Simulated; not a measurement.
Geometry relaxation, with input and output: CeSn$_{7}$O$_{16}$ (charge −1) (part 1 of 2)

System: CeSn$_{7}$O$_{16}$ (defect cell, 24 atoms in the cell, total charge −1).
Method: DFT, PBE, plane waves, PAW, Ueff = 5 eV on Ce f.

The structure derives from a Materials Project entry. The run did not end well. Figures and captions count atoms from 1; the log counts them from 0 in places.

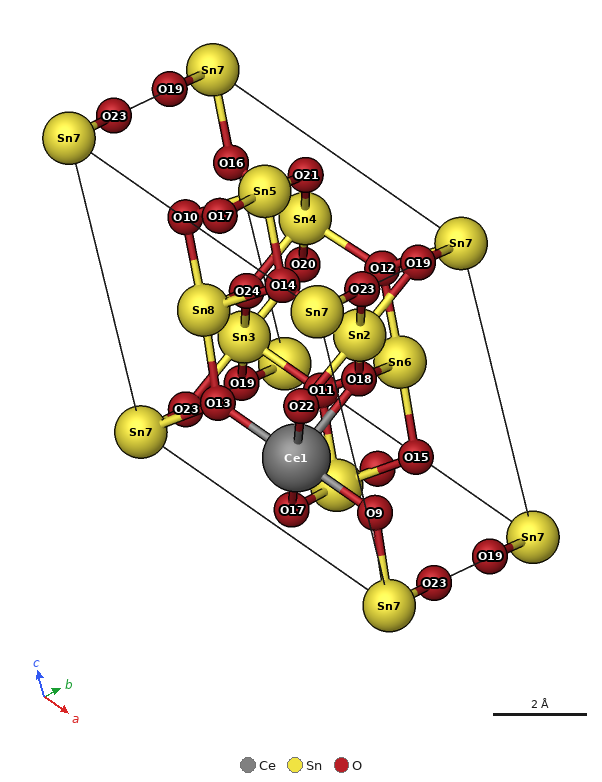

The input geometry (ball-and-stick view of the cell of the calculation, seen slightly off an axis; atoms are numbered from 1 in the order of the input). An atom can appear more than once, as a periodic image. Near neighbours in the periodic cell (some may lie outside the picture): Ce has 6 O at 2.16 to 2.23 Å; Sn has 6 O at 2.04 to 2.11 Å; O has 1 Ce at 2.16 to 2.23 Å and 2 Sn at 2.04 to 2.06 Å; O has 3 Sn at 2.07 to 2.11 Å.

Outcome

- outcome: stopped at the time limit
- hardware: 8 threads of Arm Neoverse V1, 24 GiB of memory available, shared host
- wall time: 2.7 min (CPU time 21 min)
- peak memory: 2.8 GiB

Diagnosis

Settings noted for this run: scf.initial_density.chi_scale set to 0.3; scf.eigensolver.kind set to davidson. The run was cut off by its time limit, so the output is incomplete.

Input file
```yaml
crystal:
  lattice:
    - [-4.8271899931, 4.8271899931, 0.0]
    - [-4.8271899931, -4.8271899931, 0.0]
    - [4.8271899931, 0.0, 6.4763047095]
  atoms:
    - { symbol: Ce, position: [0.625, 0.125, 0.25], spin: 1.0 }
    - { symbol: Sn, position: [0.8796086094, 0.3796086094, 0.7592172188] }
    - { symbol: Sn, position: [0.125, 0.625, 0.25] }
    - { symbol: Sn, position: [0.3703913906, 0.8703913906, 0.7407827812] }
    - { symbol: Sn, position: [0.4973929409, 0.4973929409, -0.0052141182] }
    - { symbol: Sn, position: [0.7526070591, 0.7526070591, 0.5052141182] }
    - { symbol: Sn, position: [-0.0014229187, 0.9985770813, -0.0028458374] }
    - { symbol: Sn, position: [0.2514229187, 0.2514229187, 0.5028458374] }
    - { symbol: O, position: [0.9415727843, 0.125, 0.25] }
    - { symbol: O, position: [0.1779621591, 0.3734900651, 0.7469801302] }
    - { symbol: O, position: [0.433692389, 0.625, 0.25] }
    - { symbol: O, position: [0.6809820289, 0.8765099349, 0.7530198698] }
    - { symbol: O, position: [0.3084272157, 0.125, 0.25] }
    - { symbol: O, position: [0.5690179711, 0.3734900651, 0.7469801302] }
    - { symbol: O, position: [0.816307611, 0.625, 0.25] }
    - { symbol: O, position: [0.0720378409, 0.8765099349, 0.7530198698] }
    - { symbol: O, position: [0.4892110668, 0.1901994038, -0.0215778664] }
    - { symbol: O, position: [0.7607889332, 0.4617772702, 0.5215778664] }
    - { symbol: O, position: [0.0022412519, 0.6963007283, 0.0044825039] }
    - { symbol: O, position: [0.2477587481, 0.9418182244, 0.4955174961] }
    - { symbol: O, position: [0.4892110668, 0.7882227298, -0.0215778664] }
    - { symbol: O, position: [0.7607889332, 0.0598005962, 0.5215778664] }
    - { symbol: O, position: [0.0022412519, 0.3081817756, 0.0044825039] }
    - { symbol: O, position: [0.2477587481, 0.5536992717, 0.4955174961] }
  host:
    lattice:
      - [4.8271899931, 0.0, 0.0]
      - [0.0, 4.8271899931, 0.0]
      - [0.0, 0.0, 3.2381523548]
    atoms:
      - { symbol: Sn, position: [0.5, 0.5, 0.5] }
      - { symbol: Sn, position: [0.0, 0.0, 0.0] }
      - { symbol: O, position: [0.1934234795, 0.8065765205, 0.5] }
      - { symbol: O, position: [0.8065765205, 0.1934234795, 0.5] }
      - { symbol: O, position: [0.3065765205, 0.3065765205, 0.0] }
      - { symbol: O, position: [0.6934234795, 0.6934234795, 0.0] }
total_charge: -1
basis:
  ecutwfc: 420
  xc_grid: 2
kpoints:
  mp_grid: { grid: [3, 3, 3], shift: [0.0, 0.0, 0.0] }
hamiltonian:
  xc: pbe
  hubbard: { sites: [{ species: Ce, l: f, u_eff: 5.0 }] }
scf:
  occupations: { method: gaussian, width: 0.02 }
  lower_state_search: "off"
  initial_density: { chi_scale: 0.3 }
  eigensolver: { kind: davidson }
output:
  forces: true
  eigenvalues: true
magnetization:
  spin_polarized: true
relax:
  adjacent_minimum: "off"
  f_tol: 0.03
  max_steps: 40
```

Run as:
```bash
dft run input.yaml --threads 8 --pin off --max-ram 16384MiB --backend cpu --events-out ev --progress --plain --runs-dir out
```

The program's output
```
Ce: projections on atomic orbitals take those of the free atom [Kr 4d10] 4f1 5s2 5p6 5d1 6s2, of charge +0.00 (hamiltonian.pseudopotentials.projection_atoms); the dataset's partial waves leave at most 1.4e-5 of an orbital's norm unspanned inside its sphere
Sn: projections on atomic orbitals take those of the free atom [Kr] 4d10 5s2 5p2, of charge +0.00 (hamiltonian.pseudopotentials.projection_atoms); the dataset's partial waves leave at most 5.0e-6 of an orbital's norm unspanned inside its sphere
O: projections on atomic orbitals take those of the free atom [He] 2s2 2p4, of charge +0.00 (hamiltonian.pseudopotentials.projection_atoms); the dataset's partial waves leave at most 1.9e-8 of an orbital's norm unspanned inside its sphere
Engine: dft, aarch64-unknown-linux-gnu
Pseudopotentials: kind: paw
Pseudopotential: Ce, paw, valence charge 12, recommended cutoff 420 eV (normal), Ce.paw
Pseudopotential: Sn, paw, valence charge 14, recommended cutoff 420 eV (normal), Sn.paw
Pseudopotential: O, paw, valence charge 6, recommended cutoff 420 eV (normal), O.paw
Functional definition: PBE
  parameter kappa = 0.804
  parameter beta = 0.06672455060314922
  exchange = pbe_x(kappa = kappa, mu = beta*pi^2/3)
  correlation = pbe_c(beta = beta)
davidson cushion auto → off  (block headroom 24 ≥ Hubbard manifold empty extent 7; pin scf.eigensolver.cushion to override)
Crystal: 24 atoms, lattice volume = 301.819 Å³
Basis set: ecut = 420 eV, 5921 PW (Γ), exchange–correlation on 96×96×108 points (8 copies of the dense FFT grid, shifted against one another)
Bands: 128, of which v1, the nominal top of the filled ones, is band 104 counted from 1 (103 counted from 0)
Symmetry: 8 space group operations
Space group: Immm (ITA 71), of the structure as read, at distance tolerance 6.7e-5 Å
Magnetic group: BNS 71.533 (UNI 631), of the structure as read, at distance tolerance 6.7e-5 Å
k-points: 8 of 27
Non-local potential: Ce, projectors of the file, l = 0: 3, l = 1: 2, l = 2: 2, l = 3: 3
Non-local potential: Sn, projectors of the file, l = 0: 2, l = 1: 2, l = 2: 2, l = 3: 2
Non-local potential: O, projectors of the file, l = 0: 2, l = 1: 2, l = 2: 1
PAW form: soft (Blöchl's): semilocal exchange-correlation on the pseudo side does not see the compensation charge
PAW one-centre angular grid: Ce, 590 points (default); XC on 64 Gauss nodes
PAW one-centre angular grid: Sn, 590 points (default); XC on 64 Gauss nodes
PAW one-centre angular grid: O, 110 points (default); XC on 64 Gauss nodes
Initial density: superposition of atomic densities (chi_scale 0.3, normalization cell, long waves kept (reshape's long-wave potential 0.17 eV rms))
Starting moments: Σ|m| = 1 μB on 1 of 24 sites
Initial wavefunctions: pseudopotential atomic-orbital guess
Functional: x = pbe(κ = 0.804, μ = 0.2195149727645171), c = pbe(β = 0.06672455060314922)
SCF iter   1: F=—  HF=-57969.175731 eV  |F-HF|=—  |Δ(HF+E_count)|=         —  Δρ=3.60e-1 (↑3.51e-1 ↓3.60e-1)  dr2=2.97e3  dr2_m=1.90e-1  M=0.051 μB ∫|m|=0.441 μB  β_m=0.30  ethr=1.00e-1  ⟨swp⟩=4.6  Hψ=6372  notcnv=0
preconditioner: auto → Kerker (q_TF=auto, 2.562 Å⁻¹)  [metal: Δε(μ)=0.010 eV  Ē_g=18.105 eV  σ=0.020 eV  W_gap=0.27  n_scr=84 (ndim 8)  ℏωp=30.6 eV  f_vac=0.000  D(μ)=9.33/eV (n_scr^D=68)]
spin=Collinear: Kerker preconditioning applied to the charge; magnetization (m = ρ↑ − ρ↓) channel mixes plain (no charge-response kernel on spin).
SCF iter   2: F=—  HF=-57871.033381 eV  |F-HF|=—  |Δ(HF+E_count)|=    9.81e1  Δρ=1.06e-1 (↑1.06e-1 ↓1.03e-1)  dr2=1.02e2  dr2_m=6.83e-2  M=0.029 μB ∫|m|=0.087 μB  β_m=0.30  ethr=1.00e-1  ⟨swp⟩=7.4  Hψ=5845  notcnv=0  defer=15
preconditioner: auto → Resta (q_TF=auto, 2.562 Å⁻¹)  ε∞=3.3  [insulator: Δε(μ)=0.618 eV  Ē_g=20.138 eV  σ=0.020 eV  W_gap=0.53  n_scr=84 (ndim 8)  ℏωp=30.8 eV  f_vac=0.003  D(μ)=7.68/eV (n_scr^D=60)  ε∞_Penn≈3.3]
spin=Collinear: Resta preconditioning applied to the charge; magnetization (m = ρ↑ − ρ↓) channel mixes plain (no charge-response kernel on spin).
SCF iter   3: F=—  HF=-57846.103636 eV  |F-HF|=—  |Δ(HF+E_count)|=    2.49e1  Δρ=8.10e-2 (↑8.10e-2 ↓7.95e-2)  dr2=5.96e1  dr2_m=3.64e-2  M=0.015 μB ∫|m|=0.064 μB  β_m=0.30  ethr=4.95e-2  ⟨swp⟩=3.0  Hψ=4154  notcnv=0
iter 4 solved again at ethr=1.62e-3 eV; its pass at ethr=2.88e-2 eV (dr2=3.36e0 eV) is discarded
SCF iter   4: F=—  HF=-57813.856569 eV  |F-HF|=—  |Δ(HF+E_count)|=    3.22e1  Δρ=1.53e-2 (↑1.51e-2 ↓1.53e-2)  dr2=3.46e0  dr2_m=1.57e-2  M=0.048 μB ∫|m|=0.111 μB  β_m=0.30  ethr=1.62e-3  ⟨swp⟩=4.1  Hψ=9968  notcnv=0
SCF iter   5: F=—  HF=-57813.770200 eV  |F-HF|=—  |Δ(HF+E_count)|=   8.64e-2  Δρ=1.17e-2 (↑1.17e-2 ↓1.15e-2)  dr2=2.06e0  dr2_m=8.29e-3  M=0.043 μB ∫|m|=0.092 μB  β_m=0.30  ethr=1.62e-3  ⟨swp⟩=3.4  Hψ=4274  notcnv=0
SCF iter   6: F=—  HF=-57813.731780 eV  |F-HF|=—  |Δ(HF+E_count)|=   3.84e-2  Δρ=3.38e-2 (↑3.38e-2 ↓6.87e-3)  dr2=5.34e0  dr2_m=6.26e-1  M=0.810 μB ∫|m|=0.856 μB  β_m=1.00  ethr=9.97e-4  ⟨swp⟩=5.9  Hψ=5017  notcnv=0  defer=1
SCF iter   7: F=—  HF=-57813.733240 eV  |F-HF|=—  |Δ(HF+E_count)|=   1.46e-3  Δρ=2.23e-2 (↑2.23e-2 ↓6.04e-3)  dr2=1.59e0  dr2_m=4.33e-1  M=0.084 μB ∫|m|=0.147 μB  β_m=0.30  ethr=9.97e-4  ⟨swp⟩=4.7  Hψ=4871  notcnv=0  defer=1
SCF iter   8: F=—  HF=-57813.607345 eV  |F-HF|=—  |Δ(HF+E_count)|=   1.26e-1  Δρ=9.01e-3 (↑9.01e-3 ↓4.48e-3)  dr2=4.42e-1  dr2_m=7.74e-2  M=0.108 μB ∫|m|=0.161 μB  β_m=0.30  ethr=7.70e-4  ⟨swp⟩=4.0  Hψ=4457  notcnv=0
SCF iter   9: F=—  HF=-57813.629226 eV  |F-HF|=—  |Δ(HF+E_count)|=   2.19e-2  Δρ=6.48e-3 (↑6.48e-3 ↓3.04e-3)  dr2=2.23e-1  dr2_m=3.71e-2  M=0.109 μB ∫|m|=0.154 μB  β_m=0.30  ethr=2.13e-4  ⟨swp⟩=3.4  Hψ=4150  notcnv=0
Mixer restart at iter 9: flushing history
spin-set hold released at iteration 9 (site moments contracting): the magnetisation degrees of freedom join the quasi-Newton model from the next iteration; the mixer history was flushed
SCF iter  10: F=—  HF=-57813.651708 eV  |F-HF|=—  |Δ(HF+E_count)|=   2.25e-2  Δρ=6.44e-3 (↑6.44e-3 ↓2.83e-3)  dr2=2.74e-1  dr2_m=2.47e-2  M=0.185 μB ∫|m|=0.273 μB  β_m=0.23  ethr=1.08e-4  ⟨swp⟩=5.1  Hψ=4845  notcnv=0  defer=1
SCF iter  11: F=—  HF=-57813.634024 eV  |F-HF|=—  |Δ(HF+E_count)|=   1.77e-2  Δρ=2.53e-3 (↑2.53e-3 ↓1.89e-3)  dr2=1.07e-2  dr2_m=1.18e-2  M=0.185 μB ∫|m|=0.236 μB  β_m=0.21  ethr=1.08e-4  ⟨swp⟩=3.5  Hψ=4266  notcnv=0
SCF iter  12: F=—  HF=-57813.643990 eV  |F-HF|=—  |Δ(HF+E_count)|=   9.97e-3  Δρ=2.57e-3 (↑2.57e-3 ↓1.52e-3)  dr2=1.62e-2  dr2_m=9.57e-3  M=0.185 μB ∫|m|=0.244 μB  β_m=0.09  ethr=5.16e-6  ⟨swp⟩=5.8  Hψ=4604  notcnv=0
SCF iter  13: F=—  HF=-57813.648244 eV  |F-HF|=—  |Δ(HF+E_count)|=   4.25e-3  Δρ=2.15e-3 (↑2.15e-3 ↓1.58e-3)  dr2=5.90e-3  dr2_m=8.74e-3  M=0.185 μB ∫|m|=0.248 μB  β_m=0.34  ethr=5.16e-6  ⟨swp⟩=3.8  Hψ=4223  notcnv=0
SCF iter  14: F=—  HF=-57813.664916 eV  |F-HF|=—  |Δ(HF+E_count)|=   1.67e-2  Δρ=1.47e-3 (↑1.47e-3 ↓8.31e-4)  dr2=5.04e-3  dr2_m=3.05e-3  M=0.188 μB ∫|m|=0.290 μB  β_m=0.70  ethr=2.85e-6  ⟨swp⟩=4.8  Hψ=4225  notcnv=0  defer=1
SCF iter  15: F=—  HF=-57813.834767 eV  |F-HF|=—  |Δ(HF+E_count)|=   1.70e-1  Δρ=2.91e-2 (↑2.91e-2 ↓2.52e-3)  dr2=3.75e0  dr2_m=6.01e-1  M=0.926 μB ∫|m|=0.972 μB  β_m=0.43  ethr=2.44e-6  ⟨swp⟩=5.2  Hψ=5607  notcnv=0  recentre
SCF iter  16: F=—  HF=-57813.834944 eV  |F-HF|=—  |Δ(HF+E_count)|=   1.77e-4  Δρ=2.91e-2 (↑2.91e-2 ↓2.54e-3)  dr2=3.75e0  dr2_m=6.00e-1  M=0.926 μB ∫|m|=0.972 μB  β_m=0.30  ethr=2.44e-6  ⟨swp⟩=2.1  Hψ=3719  notcnv=0
SCF iter  17: F=—  HF=-57813.690236 eV  |F-HF|=—  |Δ(HF+E_count)|=   1.45e-1  Δρ=2.48e-2 (↑2.48e-2 ↓2.24e-3)  dr2=2.67e0  dr2_m=4.40e-1  M=0.795 μB ∫|m|=0.829 μB  β_m=0.17  ethr=2.44e-6  ⟨swp⟩=4.7  Hψ=5578  notcnv=0
SCF iter  18: F=—  HF=-57813.809641 eV  |F-HF|=—  |Δ(HF+E_count)|=   1.19e-1  Δρ=2.90e-2 (↑2.90e-2 ↓2.52e-3)  dr2=3.70e0  dr2_m=6.01e-1  M=0.926 μB ∫|m|=0.972 μB  β_m=0.07  ethr=2.44e-6  ⟨swp⟩=4.6  Hψ=5654  notcnv=0
SCF iter  19: F=—  HF=-57813.727408 eV  |F-HF|=—  |Δ(HF+E_count)|=   8.22e-2  Δρ=3.09e-2 (↑3.09e-2 ↓2.67e-3)  dr2=4.19e0  dr2_m=6.80e-1  M=0.926 μB ∫|m|=0.966 μB  β_m=0.08  ethr=2.44e-6  ⟨swp⟩=4.9  Hψ=5585  notcnv=0
SCF iter  20: F=—  HF=-57813.681779 eV  |F-HF|=—  |Δ(HF+E_count)|=   4.56e-2  Δρ=1.88e-2 (↑1.88e-2 ↓1.66e-3)  dr2=1.52e0  dr2_m=2.57e-1  M=0.658 μB ∫|m|=0.698 μB  β_m=0.54  ethr=2.44e-6  ⟨swp⟩=3.6  Hψ=4207  notcnv=0
SCF iter  21: F=—  HF=-57813.758264 eV  |F-HF|=—  |Δ(HF+E_count)|=   7.65e-2  Δρ=2.90e-2 (↑2.90e-2 ↓2.51e-3)  dr2=3.66e0  dr2_m=6.07e-1  M=0.926 μB ∫|m|=0.972 μB  β_m=0.16  ethr=2.44e-6  ⟨swp⟩=4.6  Hψ=5202  notcnv=0  recentre
SCF iter  22: F=—  HF=-57813.712821 eV  |F-HF|=—  |Δ(HF+E_count)|=   4.54e-2  Δρ=2.88e-2 (↑2.88e-2 ↓2.54e-3)  dr2=3.58e0  dr2_m=6.01e-1  M=0.922 μB ∫|m|=0.963 μB  β_m=0.08  ethr=2.44e-6  ⟨swp⟩=3.6  Hψ=4227  notcnv=0
SCF iter  23: F=—  HF=-57813.691817 eV  |F-HF|=—  |Δ(HF+E_count)|=   2.10e-2  Δρ=2.57e-2 (↑2.57e-2 ↓2.30e-3)  dr2=2.86e0  dr2_m=4.75e-1  M=0.828 μB ∫|m|=0.863 μB  β_m=0.11  ethr=2.44e-6  ⟨swp⟩=4.3  Hψ=4938  notcnv=0
SCF iter  24: F=—  HF=-57813.681177 eV  |F-HF|=—  |Δ(HF+E_count)|=   1.06e-2  Δρ=1.99e-2 (↑1.99e-2 ↓1.73e-3)  dr2=1.71e0  dr2_m=2.84e-1  M=0.665 μB ∫|m|=0.703 μB  β_m=0.10  ethr=2.44e-6  ⟨swp⟩=2.9  Hψ=3879  notcnv=0
SCF iter  25: F=—  HF=-57813.714029 eV  |F-HF|=—  |Δ(HF+E_count)|=   3.29e-2  Δρ=2.96e-2 (↑2.96e-2 ↓2.55e-3)  dr2=3.81e0  dr2_m=6.32e-1  M=0.923 μB ∫|m|=0.962 μB  β_m=0.08  ethr=2.44e-6  ⟨swp⟩=3.8  Hψ=4381  notcnv=0
SCF iter  26: F=—  HF=-57813.678727 eV  |F-HF|=—  |Δ(HF+E_count)|=   3.53e-2  Δρ=1.85e-2 (↑1.85e-2 ↓1.70e-3)  dr2=1.50e0  dr2_m=2.46e-1  M=0.639 μB ∫|m|=0.673 μB  β_m=0.10  ethr=2.44e-6  ⟨swp⟩=4.1  Hψ=4739  notcnv=0
SCF iter  27: F=—  HF=-57813.668252 eV  |F-HF|=—  |Δ(HF+E_count)|=   1.05e-2  Δρ=4.26e-3 (↑4.26e-3 ↓3.99e-4)  dr2=7.78e-2  dr2_m=1.29e-2  M=0.268 μB ∫|m|=0.335 μB  β_m=0.09  ethr=2.44e-6  ⟨swp⟩=2.0  Hψ=3798  notcnv=0
SCF iter  28: F=—  HF=-57813.667583 eV  |F-HF|=—  |Δ(HF+E_count)|=   6.70e-4  Δρ=3.48e-3 (↑3.48e-3 ↓3.59e-4)  dr2=5.18e-2  dr2_m=8.63e-3  M=0.247 μB ∫|m|=0.314 μB  β_m=0.09  ethr=2.44e-6  ⟨swp⟩=2.0  Hψ=3810  notcnv=0
SCF iter  29: F=—  HF=-57813.667496 eV  |F-HF|=—  |Δ(HF+E_count)|=   8.63e-5  Δρ=2.79e-3 (↑2.79e-3 ↓2.74e-4)  dr2=3.36e-2  dr2_m=5.44e-3  M=0.221 μB ∫|m|=0.305 μB  β_m=0.02  ethr=2.44e-6  ⟨swp⟩=2.0  Hψ=3727  notcnv=0
SCF iter  30: F=—  HF=-57813.666816 eV  |F-HF|=—  |Δ(HF+E_count)|=   6.80e-4  Δρ=1.61e-3 (↑1.61e-3 ↓1.63e-4)  dr2=1.04e-2  dr2_m=1.87e-3  M=0.189 μB ∫|m|=0.284 μB  β_m=0.11  ethr=2.44e-6  ⟨swp⟩=2.0  Hψ=3825  notcnv=0
SCF iter  31: F=—  HF=-57813.666689 eV  |F-HF|=—  |Δ(HF+E_count)|=   1.27e-4  Δρ=1.56e-3 (↑1.56e-3 ↓1.41e-4)  dr2=9.42e-3  dr2_m=1.80e-3  M=0.186 μB ∫|m|=0.282 μB  β_m=0.22  ethr=2.44e-6  ⟨swp⟩=2.0  Hψ=3726  notcnv=0
SCF iter  32: F=—  HF=-57813.666943 eV  |F-HF|=—  |Δ(HF+E_count)|=   2.54e-4  Δρ=2.09e-3 (↑2.09e-3 ↓1.57e-4)  dr2=1.85e-2  dr2_m=3.06e-3  M=0.186 μB ∫|m|=0.288 μB  β_m=0.31  ethr=2.44e-6  ⟨swp⟩=2.4  Hψ=3832  notcnv=0  defer=1
SCF iter  33: F=—  HF=-57813.667117 eV  |F-HF|=—  |Δ(HF+E_count)|=   1.74e-4  Δρ=2.43e-3 (↑2.43e-3 ↓1.98e-4)  dr2=2.51e-2  dr2_m=4.20e-3  M=0.185 μB ∫|m|=0.290 μB  β_m=0.63  ethr=2.44e-6  ⟨swp⟩=2.8  Hψ=3794  notcnv=0
SCF iter  34: F=—  HF=-57813.668138 eV  |F-HF|=—  |Δ(HF+E_count)|=   1.02e-3  Δρ=2.87e-3 (↑2.87e-3 ↓2.63e-4)  dr2=3.54e-2  dr2_m=5.89e-3  M=0.185 μB ∫|m|=0.299 μB  β_m=0.85  ethr=2.44e-6  ⟨swp⟩=3.0  Hψ=3871  notcnv=0
SCF iter  35: F=—  HF=-57813.667832 eV  |F-HF|=—  |Δ(HF+E_count)|=   3.06e-4  Δρ=2.77e-3 (↑2.77e-3 ↓2.49e-4)  dr2=3.33e-2  dr2_m=5.46e-3  M=0.185 μB ∫|m|=0.296 μB  β_m=0.67  ethr=2.44e-6  ⟨swp⟩=2.1  Hψ=3731  notcnv=0
SCF iter  36: F=—  HF=-57813.668820 eV  |F-HF|=—  |Δ(HF+E_count)|=   9.87e-4  Δρ=2.72e-3 (↑2.72e-3 ↓2.47e-4)  dr2=3.15e-2  dr2_m=5.29e-3  M=0.185 μB ∫|m|=0.307 μB  β_m=0.15  ethr=2.44e-6  ⟨swp⟩=2.8  Hψ=3853  notcnv=0
SCF iter  37: F=—  HF=-57813.668756 eV  |F-HF|=—  |Δ(HF+E_count)|=   6.39e-5  Δρ=2.37e-3 (↑2.37e-3 ↓2.44e-4)  dr2=2.28e-2  dr2_m=4.18e-3  M=0.185 μB ∫|m|=0.309 μB  β_m=0.10  ethr=2.44e-6  ⟨swp⟩=3.1  Hψ=3899  notcnv=0
SCF iter  38: F=—  HF=-57813.668942 eV  |F-HF|=—  |Δ(HF+E_count)|=   1.86e-4  Δρ=1.62e-3 (↑1.62e-3 ↓3.67e-4)  dr2=8.53e-3  dr2_m=2.26e-3  M=0.185 μB ∫|m|=0.305 μB  β_m=0.54  ethr=2.44e-6  ⟨swp⟩=3.8  Hψ=4146  notcnv=0
SCF iter  39: F=—  HF=-57813.680812 eV  |F-HF|=—  |Δ(HF+E_count)|=   1.19e-2  Δρ=1.56e-2 (↑1.56e-2 ↓1.37e-3)  dr2=1.07e0  dr2_m=1.73e-1  M=0.588 μB ∫|m|=0.644 μB  β_m=0.27  ethr=2.44e-6  ⟨swp⟩=4.2  Hψ=4635  notcnv=0  recentre
SCF iter  40: F=—  HF=-57813.666619 eV  |F-HF|=—  |Δ(HF+E_count)|=   1.42e-2  Δρ=2.45e-3 (↑2.45e-3 ↓2.03e-4)  dr2=2.64e-2  dr2_m=4.13e-3  M=0.185 μB ∫|m|=0.281 μB  β_m=0.56  ethr=2.44e-6  ⟨swp⟩=4.8  Hψ=5368  notcnv=0  defer=1
SCF iter  41: F=—  HF=-57813.664121 eV  |F-HF|=—  |Δ(HF+E_count)|=   2.50e-3  Δρ=2.22e-3 (↑2.22e-3 ↓2.14e-4)  dr2=2.05e-2  dr2_m=3.62e-3  M=0.185 μB ∫|m|=0.250 μB  β_m=0.48  ethr=2.44e-6  ⟨swp⟩=3.0  Hψ=3875  notcnv=0
SCF iter  42: F=—  HF=-57813.664008 eV  |F-HF|=—  |Δ(HF+E_count)|=   1.13e-4  Δρ=2.45e-3 (↑2.45e-3 ↓2.31e-4)  dr2=2.64e-2  dr2_m=4.23e-3  M=0.185 μB ∫|m|=0.247 μB  β_m=0.40  ethr=2.44e-6  ⟨swp⟩=3.0  Hψ=3876  notcnv=0
SCF iter  43: F=—  HF=-57813.662673 eV  |F-HF|=—  |Δ(HF+E_count)|=   1.33e-3  Δρ=2.69e-3 (↑2.69e-3 ↓2.54e-4)  dr2=3.20e-2  dr2_m=5.14e-3  M=0.185 μB ∫|m|=0.237 μB  β_m=0.25  ethr=2.44e-6  ⟨swp⟩=3.7  Hψ=3939  notcnv=0
```
